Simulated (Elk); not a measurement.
Start from this file.

```xyz
2
Lattice="3.3094 0.0000 0.0000 0.0000 3.3094 0.0000 0.0000 0.0000 3.3094" Properties=species:S:1:pos:R:3 pbc="T T T"
Sc    1.6547    1.6547    1.6547
Cu    0.0000    0.0000    0.0000
```

Q: What would you see if this were drawn?

A: Formula: ScCu. Space group: Pm-3m (No. 221). Lattice: primitive cubic. The structure is of the kind named caesium chloride (CsCl, B2) type. It has 2 atoms to the cell (1 Sc, 1 Cu). The neighbours of Sc are eight Cu in a cubic arrangement at 2.87 Å. Cu is linked to eight Sc in a cubic arrangement at 2.87 Å. The bonds build a three-dimensional framework.

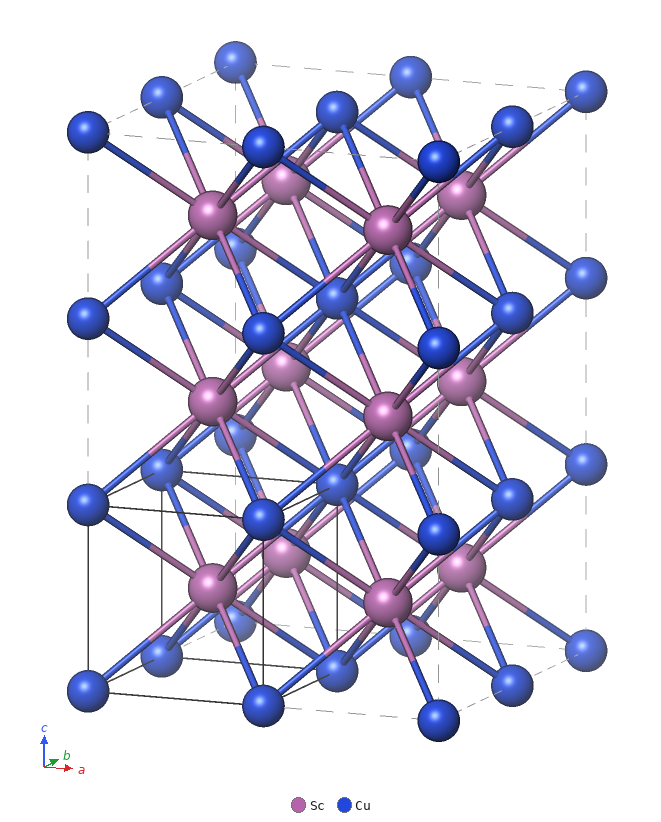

View slightly off an axis, drawn as a ball-and-stick model. Solid lines give the conventional unit cell, repeated here 2×2×3 times.

The structure was taken from a structure as deposited in the Crystallography Open Database. The cell was then strained or its atoms displaced on purpose. It was run through Elk as a DFT input.

The Elk run behind this (2 atoms in its input) took 24 s of wall time on one thread (processor not recorded).
